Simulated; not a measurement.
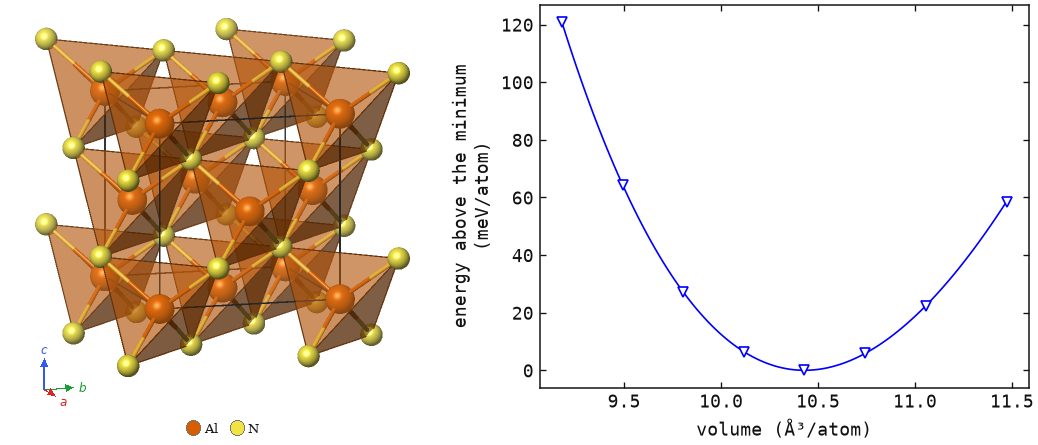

The figure shows the energy above the minimum against volume for AlN, space group F-43m (No. 216). The conventional cell is drawn beside the plot.

Structure:
```xyz
2
Lattice="0.0000 2.1849 2.1849 2.1849 0.0000 2.1849 2.1849 2.1849 0.0000" Properties=species:S:1:pos:R:3 pbc="T T T"
Al    0.0000    0.0000    0.0000
N     3.2774    3.2774    3.2774
```

Computed with an electronic-structure code: third-order Birch-Murnaghan fit to density functional energies at scaled volumes of the given relaxed cell, shape and atoms relaxed at each volume (as far as symmetry leaves them free); energies count from the fitted minimum; plane waves with PAW datasets, Γ-centred k mesh. Level: r2SCAN, no spin polarisation.

- wave cutoff: 500 eV
- k mesh: 10×10×10
- occupations: Gaussian
- smearing width: 0.02 eV

From this curve and the settings, what does the calculation give for the pressure and gap on the k mesh at the same points?

The pressure falls from 34.29 GPa at volume 9.179 Å³/atom to −16.68 GPa at 11.473 Å³/atom, and changes sign near 10.43 Å³/atom. The gap on the k mesh stays open and runs from 4.034 eV at volume 9.179 Å³/atom to 3.856 eV at 11.473 Å³/atom.

| volume (Å³/atom) | pressure (GPa) | gap on the k mesh (eV) |
| --- | --- | --- |
| 9.179 | 34.29 | 4.034 |
| 9.492 | 23.74 | 4.012 |
| 9.804 | 14.65 | 3.990 |
| 10.117 | 6.79 | 3.966 |
| 10.430 | 0.00 | 3.941 |
| 10.743 | −5.88 | 3.916 |
| 11.056 | −10.96 | 3.890 |
| 11.473 | −16.68 | 3.856 |

Wall times with 2 atoms in the input, where recorded: r2SCAN single point (7 runs), 2 to 4.7 s each; r2SCAN cell relaxation, 7.2 s. They ran on one thread of Arm Neoverse V2 or Intel Xeon at 2.5 GHz (Skylake/Cascade Lake). The times give a sense of scale, and aren't a controlled comparison. The hosts were shared, so the times are rough. The program was a development build.
